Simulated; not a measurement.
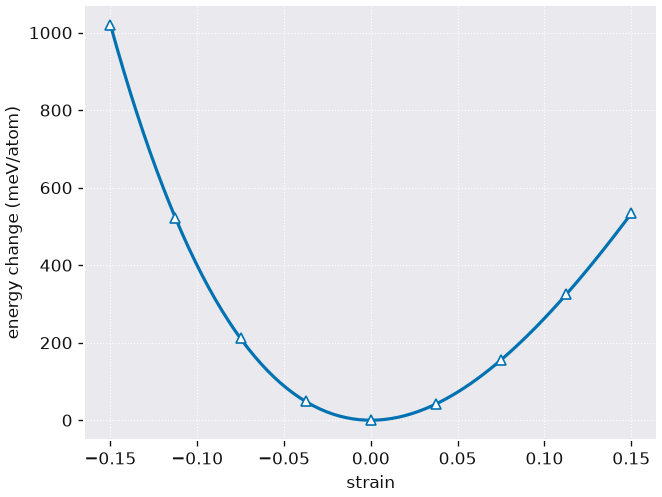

The plot gives the computed energy change against strain.

How it was computed, with an electronic-structure code: homogeneous strain of a crystal along one Voigt pattern with engineering shear, fractional coordinates fixed, by plane-wave density functional theory with PAW datasets, free energies less that of the undisturbed cell, pressure positive in compression; scalar-relativistic. Level: PBEsol, no spin polarisation.

For which of these solids was it computed?
A. Ti₃O, P6_3/mcm (No. 193), 13.5 Å³/atom, strain pattern [1, 1, 0, 0, 0, 0]
B. Cr, Im-3m (No. 229), 12.0 Å³/atom, strain pattern [1, 0, 0, 0, 0, 0]
C. TiSi, Cmmm (No. 65), 14.1 Å³/atom, strain pattern [0, 0, 0, 0, 0, 1]

Answer. A, Ti₃O: energy change from 0 meV/atom to 1021 meV/atom. The others give: Cr, energy change from −23 meV/atom to 254 meV/atom; TiSi, energy change from 0.00 meV/atom to 72.42 meV/atom.

For Cr, limits of the calculation: no spin polarisation, a magnetic state may lie lower; reference crystal is not relaxed.

For Ti₃O, limits of the calculation: no spin polarisation, a magnetic state may lie lower.

Cost: 23 of the runs behind this (PBEsol single point) took 4.5 to 42 s of wall time each (median 9.9 s), on 1 to 2 threads of various AMD EPYC, Arm Neoverse and Intel Xeon processors. The hosts were shared, so the times are rough. The program was a development build.
